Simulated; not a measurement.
## Run report: Al$_{3}$BC, geometry relaxation (part 1 of 2)

Al$_{3}$BC (P6₃/mmc, 10 atoms in the cell), computed with DFT PBE, scalar-relativistic, plane waves, PAW, no spin polarisation.

The structure comes from a database or a generator, so it may or may not be a known phase. Figures and captions count atoms from 1; the log counts them from 0 in places.

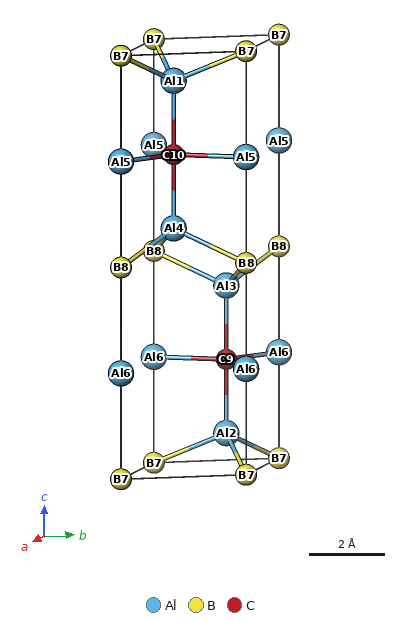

Fig. 1: The structure as given in the input (ball-and-stick view of the cell of the calculation, seen slightly off an axis; atoms are numbered from 1 in the order of the input). Near neighbours in the crystal (not all of them lie inside the picture): Al has 3 B at 2.19 Å and 1 C at 2.00 Å; Al has 3 C at 2.01 Å; B has 6 Al at 2.19 Å; C has 5 Al at 2.00 to 2.01 Å.

### Summary

```json
{"quantity": "outcome", "value": "converged"}
{"quantity": "space group (tolerance 0.01 Å)", "value": "P6₃/mmc (194)"}
{"quantity": "electrons treated", "value": "32"}
{"quantity": "free energy", "value": "−4039.7016 eV"}
{"quantity": "Fermi energy", "value": "8.722 eV"}
{"quantity": "gap on the k-point mesh", "value": "0.46 eV"}
{"quantity": "pressure", "value": "0.03 GPa"}
{"quantity": "final volume", "value": "122.72 Å³"}
{"quantity": "largest force (length of the vector) at the end", "value": "under 0.001 eV/Å"}
{"quantity": "final cell", "value": "a = 3.501 Å, b = 3.501 Å, c = 11.563 Å, α = 90.00°, β = 90.00°, γ = 120.00°"}
{"quantity": "hardware", "value": "1 thread of Arm Neoverse V2, 128 GiB of memory available, shared host"}
{"quantity": "wall time", "value": "60 s"}
{"quantity": "peak memory", "value": "0.45 GiB"}
```

### The input
```yaml
crystal:
  lattice:
    - [3.48117664, 0.0, 0.0]
    - [-1.74058832, 3.0147874, 0.0]
    - [0.0, 0.0, 11.46837234]
  atoms:
    - { symbol: Al, position: [0.66666667, 0.33333333, 0.92424494] }
    - { symbol: Al, position: [0.33333333, 0.66666667, 0.07575506] }
    - { symbol: Al, position: [0.33333333, 0.66666667, 0.42424494] }
    - { symbol: Al, position: [0.66666667, 0.33333333, 0.57575506] }
    - { symbol: Al, position: [0.0, 0.0, 0.75] }
    - { symbol: Al, position: [0.0, 0.0, 0.25] }
    - { symbol: B, position: [0.0, 0.0, 0.0] }
    - { symbol: B, position: [0.0, 0.0, 0.5] }
    - { symbol: C, position: [0.33333333, 0.66666667, 0.25] }
    - { symbol: C, position: [0.66666667, 0.33333333, 0.75] }
basis:
  ecutwfc: 420
kpoints:
  mp_grid: { grid: [12, 12, 4] }
hamiltonian:
  xc: pbe
scf:
  occupations: { method: gaussian, width: 0.02 }
output:
  forces: true
  stress: true
  eigenvalues: true
  write_density: true
  write_potential: true
  elf: true
  volumetric_format: npy
relax:
  adjacent_minimum: "off"
  f_tol: 0.01
  max_steps: 80
  cell: { stress_tol: 0.05 }
```

Run as:
```bash
dft run input.yaml --threads 1 --pin off --max-ram 2560MiB --backend cpu --events-out ev --progress --plain --runs-dir out
```

### The program's output
```
Engine: dft, aarch64-unknown-linux-gnu
Pseudopotentials: kind: paw
Pseudopotential: Al, paw, valence charge 3, recommended cutoff 420 eV (normal), Al.paw
Pseudopotential: B, paw, valence charge 3, recommended cutoff 420 eV (normal), B.paw
Pseudopotential: C, paw, valence charge 4, recommended cutoff 420 eV (normal), C.paw
Functional definition: PBE
  parameter kappa = 0.804
  parameter beta = 0.06672455060314922
  exchange = pbe_x(kappa = kappa, mu = beta*pi^2/3)
  correlation = pbe_c(beta = beta)
Crystal: 10 atoms, lattice volume = 120.361 Å³
Basis set: ecut = 420 eV, 2325 PW (Γ), exchange–correlation on 48×48×160 points (8 copies of the dense FFT grid, shifted against one another)
Bands: 26, of which v1, the nominal top of the filled ones, is band 16 counted from 1 (15 counted from 0)
Symmetry: 24 space group operations
Space group: P63/mmc (ITA 194), of the structure as read, at distance tolerance 4.9e-5 Å
k-points: 57 of 576
Non-local potential: Al, projectors of the file, l = 0: 2, l = 1: 2, l = 2: 1
Non-local potential: B, projectors of the file, l = 0: 2, l = 1: 2, l = 2: 1
Non-local potential: C, projectors of the file, l = 0: 2, l = 1: 2, l = 2: 1
PAW form: soft (Blöchl's): semilocal exchange-correlation on the pseudo side does not see the compensation charge
PAW one-centre angular grid: Al, 110 points (default); XC on 64 Gauss nodes
PAW one-centre angular grid: B, 110 points (default); XC on 64 Gauss nodes
PAW one-centre angular grid: C, 110 points (default); XC on 64 Gauss nodes
Initial density: superposition of atomic densities (neutral atoms: chi_scale 0, normalization atom), corrected by the library's trained network
Initial wavefunctions: pseudopotential atomic-orbital guess
Functional: x = pbe(κ = 0.804, μ = 0.2195149727645171), c = pbe(β = 0.06672455060314922)
SCF iter   1: F=—  HF=-4039.681151 eV  |F-HF|=—  |Δ(HF+E_count)|=         —  Δρ=2.91e-3  dr2=1.14e-2  ethr=1.77e-3  ⟨swp⟩=6.6  Hψ=8158  notcnv=0  defer=6
preconditioner: auto → Resta (q_TF=auto, 2.188 Å⁻¹)  ε∞=5.0  [insulator: Δε(μ)=0.495 eV  Ē_g=9.597 eV  σ=0.020 eV  W_gap=1.00  n_scr=24 (ndim 8)  ℏωp=19.1 eV  f_vac=0.000  D(μ)=0.00/eV (n_scr^D=0)  ε∞_Penn≈5.0]
SCF iter   2: F=—  HF=-4039.680102 eV  |F-HF|=—  |Δ(HF+E_count)|=   1.05e-3  Δρ=1.64e-3  dr2=3.22e-3  ethr=3.55e-5  ⟨swp⟩=2.1  Hψ=2346  notcnv=0  defer=180
SCF iter   3: F=—  HF=-4039.680333 eV  |F-HF|=—  |Δ(HF+E_count)|=   2.31e-4  Δρ=3.92e-4  dr2=2.68e-4  ethr=1.01e-5  ⟨swp⟩=2.4  Hψ=2123  notcnv=0  defer=180
SCF iter   4: F=—  HF=-4039.680357 eV  |F-HF|=—  |Δ(HF+E_count)|=   2.34e-5  Δρ=1.15e-4  dr2=1.95e-5  ethr=8.38e-7  ⟨swp⟩=2.6  Hψ=2091  notcnv=0  defer=180
SCF iter   5: F=—  HF=-4039.680036 eV  |F-HF|=—  |Δ(HF+E_count)|=   3.20e-4  Δρ=3.99e-5  dr2=1.77e-6  ethr=6.09e-8  ⟨swp⟩=2.0  Hψ=2124  notcnv=0  defer=180
SCF iter   6: F=-4039.680037 eV  HF=-4039.680037 eV  |F-HF|=5.18e-9  |Δ(HF+E_count)|=   3.77e-7  Δρ=4.23e-6  dr2=2.02e-8  ethr=3.13e-10  ⟨swp⟩=11.1  Hψ=10031  notcnv=0
SCF 1 converged in 6 iterations: F = -4039.680037 eV  dr2 = 2.02e-8
  greatest PAW one-centre occupation: 0.645 electrons in one spin orbital (limit 2), on the C atom at site 9 (counted from 0), in its partial waves of l = 0
relax step   1: F+E_penalty+E_count = -4039.68003680 eV  Δ(F+E_penalty+E_count) = +0.000e0 eV  max|allowed force component| = 3.158e-2 eV/Å  Δτ_max = 0.0000 Å  P = +2.894 GPa  Ω = 120.361 Å³  (6 SCF iters, dr2 threshold 1.00e-7 eV, accepted)
Crystal: 10 atoms, lattice volume = 121.819 Å³
Basis set: ecut = 420 eV, 2373 PW (Γ), exchange–correlation on 48×48×160 points (8 copies of the dense FFT grid, shifted against one another)
Initial density: handed on by an earlier stage of this run
Initial wavefunctions: those handed on with the density
iter 1 solved again at ethr=2.36e-5 eV; its pass at ethr=3.10e-3 eV (dr2=7.55e-3 eV) is discarded
SCF iter   1: F=—  HF=-4039.699484 eV  |F-HF|=—  |Δ(HF+E_count)|=         —  Δρ=2.06e-3  dr2=8.13e-3  ethr=2.36e-5  ⟨swp⟩=2.4  Hψ=6782  notcnv=0
preconditioner: auto → Resta (q_TF=auto, 2.183 Å⁻¹)  ε∞=5.0  [insulator: Δε(μ)=0.418 eV  Ē_g=9.508 eV  σ=0.020 eV  W_gap=1.00  n_scr=26 (ndim 8)  ℏωp=19.0 eV  f_vac=0.000  D(μ)=0.00/eV (n_scr^D=0)  ε∞_Penn≈5.0]
SCF iter   2: F=—  HF=-4039.697084 eV  |F-HF|=—  |Δ(HF+E_count)|=   2.40e-3  Δρ=5.70e-4  dr2=7.45e-4  ethr=2.36e-5  ⟨swp⟩=2.5  Hψ=2688  notcnv=0
SCF iter   3: F=—  HF=-4039.696539 eV  |F-HF|=—  |Δ(HF+E_count)|=   5.45e-4  Δρ=1.95e-4  dr2=6.39e-5  ethr=2.33e-6  ⟨swp⟩=2.7  Hψ=2238  notcnv=0
SCF iter   4: F=—  HF=-4039.696533 eV  |F-HF|=—  |Δ(HF+E_count)|=   6.28e-6  Δρ=6.39e-5  dr2=6.96e-6  ethr=2.00e-7  ⟨swp⟩=2.0  Hψ=2348  notcnv=0
SCF iter   5: F=-4039.696535 eV  HF=-4039.696535 eV  |F-HF|=1.96e-7  |Δ(HF+E_count)|=   1.76e-6  Δρ=1.46e-5  dr2=3.63e-7  ethr=3.12e-9  ⟨swp⟩=11.6  Hψ=11064  notcnv=0
SCF 2 converged in 5 iterations: F = -4039.696535 eV  dr2 = 3.63e-7
  greatest PAW one-centre occupation: 0.644 electrons in one spin orbital (limit 2), on the C atom at site 9 (counted from 0), in its partial waves of l = 0
relax step   2: F+E_penalty+E_count = -4039.69653476 eV  Δ(F+E_penalty+E_count) = -1.650e-2 eV  max|allowed force component| = 5.963e-2 eV/Å  Δτ_max = 0.0012 Å  P = +1.067 GPa  Ω = 121.819 Å³  energy of the carried Pulay correction = -1.490e-3 eV  (5 SCF iters, dr2 threshold 1.00e-6 eV, accepted)
Crystal: 10 atoms, lattice volume = 122.709 Å³
Basis set: ecut = 420 eV, 2385 PW (Γ), exchange–correlation on 48×48×160 points (8 copies of the dense FFT grid, shifted against one another)
iter 1 solved again at ethr=9.97e-6 eV; its pass at ethr=3.10e-3 eV (dr2=3.19e-3 eV) is discarded
SCF iter   1: F=—  HF=-4039.700229 eV  |F-HF|=—  |Δ(HF+E_count)|=         —  Δρ=1.35e-3  dr2=3.46e-3  ethr=9.97e-6  ⟨swp⟩=2.7  Hψ=6068  notcnv=0
preconditioner: auto → Resta (q_TF=auto, 2.181 Å⁻¹)  ε∞=5.0  [insulator: Δε(μ)=0.443 eV  Ē_g=9.467 eV  σ=0.020 eV  W_gap=1.00  n_scr=26 (ndim 8)  ℏωp=19.0 eV  f_vac=0.000  D(μ)=0.00/eV (n_scr^D=0)  ε∞_Penn≈5.0]
SCF iter   2: F=—  HF=-4039.699234 eV  |F-HF|=—  |Δ(HF+E_count)|=   9.95e-4  Δρ=3.50e-4  dr2=3.33e-4  ethr=9.97e-6  ⟨swp⟩=2.8  Hψ=2515  notcnv=0
SCF iter   3: F=—  HF=-4039.698814 eV  |F-HF|=—  |Δ(HF+E_count)|=   4.20e-4  Δρ=1.36e-4  dr2=4.04e-5  ethr=1.04e-6  ⟨swp⟩=2.9  Hψ=2247  notcnv=0
SCF iter   4: F=—  HF=-4039.698808 eV  |F-HF|=—  |Δ(HF+E_count)|=   5.13e-6  Δρ=4.02e-5  dr2=3.63e-6  ethr=1.26e-7  ⟨swp⟩=2.0  Hψ=2353  notcnv=0
SCF iter   5: F=-4039.698809 eV  HF=-4039.698809 eV  |F-HF|=7.98e-8  |Δ(HF+E_count)|=   6.47e-7  Δρ=1.02e-5  dr2=1.75e-7  ethr=3.12e-9  ⟨swp⟩=11.6  Hψ=11236  notcnv=0
SCF 3 converged in 5 iterations: F = -4039.698809 eV  dr2 = 1.75e-7
relax step   3: F+E_penalty+E_count = -4039.69880915 eV  Δ(F+E_penalty+E_count) = -2.274e-3 eV  max|allowed force component| = 1.920e-2 eV/Å  Δτ_max = 0.0030 Å  P = -0.003 GPa  Ω = 122.709 Å³  energy of the carried Pulay correction = -2.391e-3 eV  (5 SCF iters, dr2 threshold 1.00e-6 eV, accepted)
Crystal: 10 atoms, lattice volume = 122.746 Å³
iter 1 solved again at ethr=9.26e-8 eV; its pass at ethr=3.10e-3 eV (dr2=2.96e-5 eV) is discarded
SCF iter   1: F=—  HF=-4039.699211 eV  |F-HF|=—  |Δ(HF+E_count)|=         —  Δρ=1.36e-4  dr2=3.39e-5  ethr=9.26e-8  ⟨swp⟩=2.4  Hψ=7263  notcnv=0
preconditioner: auto → Resta (q_TF=auto, 2.181 Å⁻¹)  ε∞=5.0  [insulator: Δε(μ)=0.455 eV  Ē_g=9.472 eV  σ=0.020 eV  W_gap=1.00  n_scr=26 (ndim 8)  ℏωp=19.0 eV  f_vac=0.000  D(μ)=0.00/eV (n_scr^D=0)  ε∞_Penn≈5.0]
SCF iter   2: F=—  HF=-4039.698878 eV  |F-HF|=—  |Δ(HF+E_count)|=   3.33e-4  Δρ=7.86e-5  dr2=1.07e-5  ethr=9.26e-8  ⟨swp⟩=2.1  Hψ=2269  notcnv=0
SCF iter   3: F=—  HF=-4039.698874 eV  |F-HF|=—  |Δ(HF+E_count)|=   3.93e-6  Δρ=1.20e-5  dr2=2.92e-7  ethr=3.35e-8  ⟨swp⟩=2.9  Hψ=2452  notcnv=0
SCF iter   4: F=-4039.698874 eV  HF=-4039.698874 eV  |F-HF|=1.11e-9  |Δ(HF+E_count)|=   5.30e-8  Δρ=4.85e-6  dr2=1.91e-8  ethr=2.80e-10  ⟨swp⟩=10.1  Hψ=9145  notcnv=0
SCF 4 converged in 4 iterations: F = -4039.698874 eV  dr2 = 1.91e-8
relax step   4: F+E_penalty+E_count = -4039.69887436 eV  Δ(F+E_penalty+E_count) = -6.522e-5 eV  max|allowed force component| = 1.538e-2 eV/Å  Δτ_max = 0.0015 Å  P = -0.033 GPa  Ω = 122.746 Å³  energy of the carried Pulay correction = -2.428e-3 eV  (4 SCF iters, dr2 threshold 8.96e-8 eV, accepted)
Crystal: 10 atoms, lattice volume = 122.716 Å³
iter 1 solved again at ethr=8.74e-9 eV; its pass at ethr=3.10e-3 eV (dr2=2.80e-6 eV) is discarded
SCF iter   1: F=—  HF=-4039.699257 eV  |F-HF|=—  |Δ(HF+E_count)|=         —  Δρ=4.13e-5  dr2=2.91e-6  ethr=8.74e-9  ⟨swp⟩=2.3  Hψ=6909  notcnv=0
preconditioner: auto → Resta (q_TF=auto, 2.181 Å⁻¹)  ε∞=5.0  [insulator: Δε(μ)=0.457 eV  Ē_g=9.474 eV  σ=0.020 eV  W_gap=1.00  n_scr=26 (ndim 8)  ℏωp=19.0 eV  f_vac=0.000  D(μ)=0.00/eV (n_scr^D=0)  ε∞_Penn≈5.0]
SCF iter   2: F=—  HF=-4039.698930 eV  |F-HF|=—  |Δ(HF+E_count)|=   3.27e-4  Δρ=1.95e-5  dr2=5.83e-7  ethr=8.74e-9  ⟨swp⟩=2.0  Hψ=2394  notcnv=0
SCF iter   3: F=—  HF=-4039.698930 eV  |F-HF|=—  |Δ(HF+E_count)|=   1.65e-7  Δρ=5.32e-6  dr2=6.10e-8  ethr=1.82e-9  ⟨swp⟩=2.5  Hψ=2222  notcnv=0
SCF iter   4: F=-4039.698930 eV  HF=-4039.698930 eV  |F-HF|=9.93e-10  |Δ(HF+E_count)|=   1.24e-8  Δρ=1.72e-6  dr2=3.40e-9  ethr=4.62e-11  ⟨swp⟩=8.1  Hψ=7598  notcnv=0
SCF 5 converged in 4 iterations: F = -4039.698930 eV  dr2 = 3.40e-9
relax step   5: F+E_penalty+E_count = -4039.69893015 eV  Δ(F+E_penalty+E_count) = -5.579e-5 eV  max|allowed force component| = 1.019e-4 eV/Å  Δτ_max = 0.0006 Å  P = -0.000 GPa  Ω = 122.716 Å³  energy of the carried Pulay correction = -2.398e-3 eV  (4 SCF iters, dr2 threshold 1.48e-8 eV, accepted)
Initial wavefunctions: pseudopotential atomic-orbital guess (no wavefunctions were taken with the density)
iter 1 solved again at ethr=2.87e-8 eV; its pass at ethr=3.10e-3 eV (dr2=9.19e-6 eV) is discarded
SCF iter   1: F=—  HF=-4039.701923 eV  |F-HF|=—  |Δ(HF+E_count)|=         —  Δρ=5.46e-5  dr2=5.64e-7  ethr=2.87e-8  ⟨swp⟩=3.3  Hψ=12519  notcnv=0
SCF iter   2: F=—  HF=-4039.701599 eV  |F-HF|=—  |Δ(HF+E_count)|=   3.24e-4  Δρ=2.79e-5  dr2=1.21e-7  ethr=1.76e-9  ⟨swp⟩=2.0  Hψ=2394  notcnv=0
SCF iter   3: F=—  HF=-4039.701600 eV  |F-HF|=—  |Δ(HF+E_count)|=   6.29e-7  Δρ=7.11e-6  dr2=9.99e-9  ethr=3.78e-10  ⟨swp⟩=2.0  Hψ=2321  notcnv=0
SCF iter   4: F=—  HF=-4039.701600 eV  |F-HF|=—  |Δ(HF+E_count)|=   3.91e-8  Δρ=5.80e-7  dr2=1.70e-10  ethr=3.12e-11  ⟨swp⟩=2.0  Hψ=2360  notcnv=0
SCF iter   5: F=-4039.701600 eV  HF=-4039.701600 eV  |F-HF|=2.36e-11  |Δ(HF+E_count)|=  9.82e-11  Δρ=2.74e-7  dr2=3.88e-11  ethr=1.00e-12  ⟨swp⟩=5.4  Hψ=5600  notcnv=0
SCF 6 converged in 5 iterations: F = -4039.701600 eV  dr2 = 3.88e-11
relax step   6: F+E_penalty+E_count = -4039.70159998 eV  Δ(F+E_penalty+E_count) = -2.670e-3 eV  max|allowed force component| = 1.966e-4 eV/Å  Δτ_max = 0.0000 Å  P = +0.034 GPa  Ω = 122.716 Å³  stress off target by 3.96e-2 GPa  SCF on the basis re-selected at this cell (its energy is not comparable with the rows above)  (5 SCF iters)
```

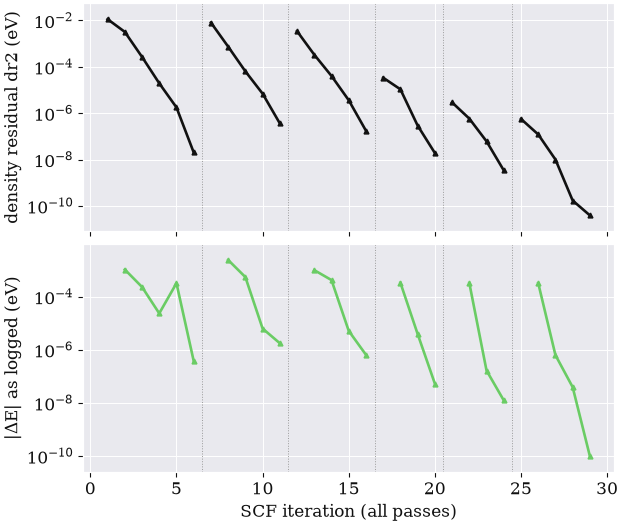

Fig. 2: Convergence of the self-consistent field: density residual dr2 and size of the energy change against the SCF iteration. The dotted lines part the SCF passes of the relaxation: geometry steps, rejected trials and re-solves on a re-selected basis. The 6 passes take 4 to 6 iterations each, 29 in all.

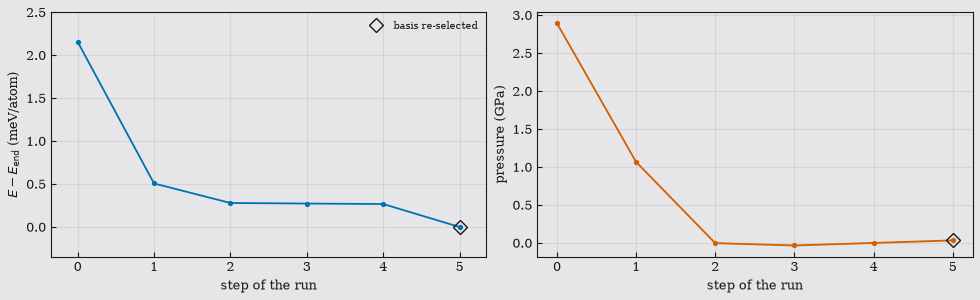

Fig. 3: Progress of the relaxation, step by step (the first geometry is step 0 here and step 1 in the log).
